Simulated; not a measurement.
A periodic structure is given below.

```cif
data_structure
_symmetry_space_group_name_H-M 'P 1'
_symmetry_Int_Tables_number 1
_cell_length_a 3.2775
_cell_length_b 3.7244
_cell_length_c 7.5978
_cell_angle_alpha 90.000
_cell_angle_beta 90.000
_cell_angle_gamma 90.000
_cell_volume 92.74
loop_
_atom_site_label
_atom_site_type_symbol
_atom_site_fract_x
_atom_site_fract_y
_atom_site_fract_z
_atom_site_occupancy
Fe1 Fe 0.50000 0.00000 0.09700 1
Fe2 Fe 0.00000 0.50000 0.90300 1
Cl1 Cl 0.00000 0.00000 0.30500 1
Cl2 Cl 0.50000 0.50000 0.69500 1
O1 O 0.00000 0.00000 0.91700 1
O2 O 0.50000 0.50000 0.08300 1
```

### What crystal do these data define?

Formula: FeClO. The atoms follow space group Pmmn (No. 59); the Bravais lattice is primitive orthorhombic. One cell contains 2 Fe, 2 Cl, 2 O, 6 atoms in all. The neighbours of Fe are four O and two Cl in a distorted octahedral arrangement (1.87 to 2.13 Å to O, 2.28 Å to Cl). Around each Cl lie two Fe in a bent arrangement at 2.28 Å. The neighbours of O are four Fe at 1.87 to 2.13 Å. Some metal-metal contacts may not be counted. The contacts within bonding distance build FeClO layers parallel to (001).

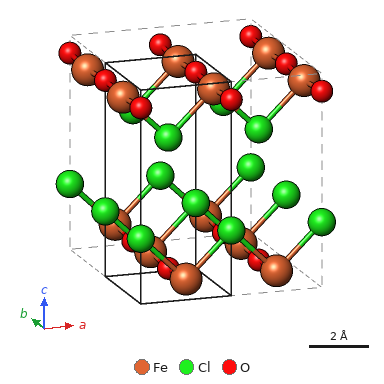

Ball-and-stick representation of a periodic structure, projected slightly off an axis. Solid lines give the conventional unit cell, repeated here 2×2×1 times. Colours: iron orange, chlorine green, oxygen red.

This is a structure as deposited in the Crystallography Open Database, scaled to 98.0 % of the listed volume, not relaxed. The program was used for an electronic-structure calculation on it.

At this level of theory the cell isn't at rest (compressed, at 9 GPa and forces up to 1.3 eV/Å), so its distances can differ from those at equilibrium, the more so the softer the solid.

Timing: the run behind this (6 atoms in its input) took 78 s (wall time) on one thread (processor not recorded). The program was a development build.
